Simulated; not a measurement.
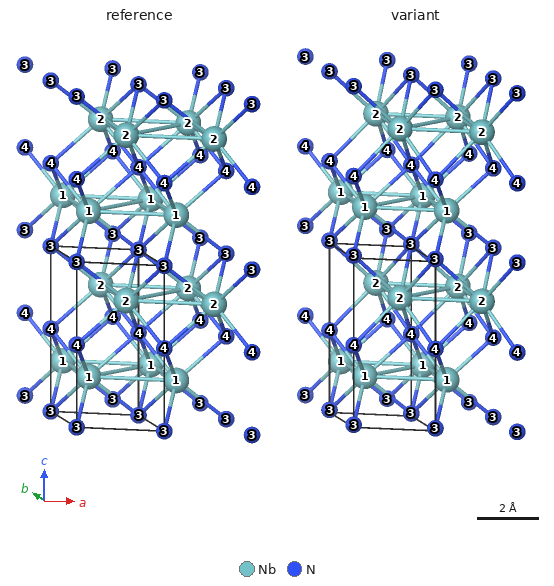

Left: a symmetric starting cell of NbN. Right: the same structure after one change, at the same scale. The picture is a ball-and-stick view of the cell of the calculation, repeated 2 × 2 × 2 with one cell outlined, seen slightly off an axis.

Theory: DFT PBE, scalar-relativistic, plane waves, PAW. (plane-wave cutoff 420 eV; k-point mesh 15 × 15 × 8; occupations gaussian; smearing width 0.1 eV; no spin polarisation)

### Which change leads from the left to the right?

The cell is strained by +2.3 % along c and −6.7 % across it (volume −10.9 %) and the N atoms are displaced by 0.09 Å relative to the cell: N3 0.09 Å along +c. No relaxation follows. The starting cell wasn't computed here and needn't be at equilibrium, so pressure and forces aren't due to the change alone.

### And its effect?

The pressure is 58.3 GPa (not all of it need come from the change, since the unchanged cell can be under pressure at this level too). The principal stresses (compression positive) are 21.8 GPa along c and 76.6 GPa across it. The largest forces, 2.5 eV/Å, act on N3 and N4; on N3 it points along −c. The forces point straight back along the displacements (cosine −1.00). Some distances before and after: Nb–Nb 2.967 → 2.769 Å, N–Nb 2.203 → 2.079 to 2.194 Å. The space group (tolerance 0.01 Å) goes from P6_3/mmc (No. 194) to P-6m2 (No. 187).

Run time: the PBE single point behind this (4 atoms in its input) took 13 s of wall time on one thread (processor not recorded). Command: `dft run input.yaml --threads 1 --pin off --max-ram 1331MiB --backend cpu --events-out ev --progress --plain --runs-dir out`. The program was a development build.
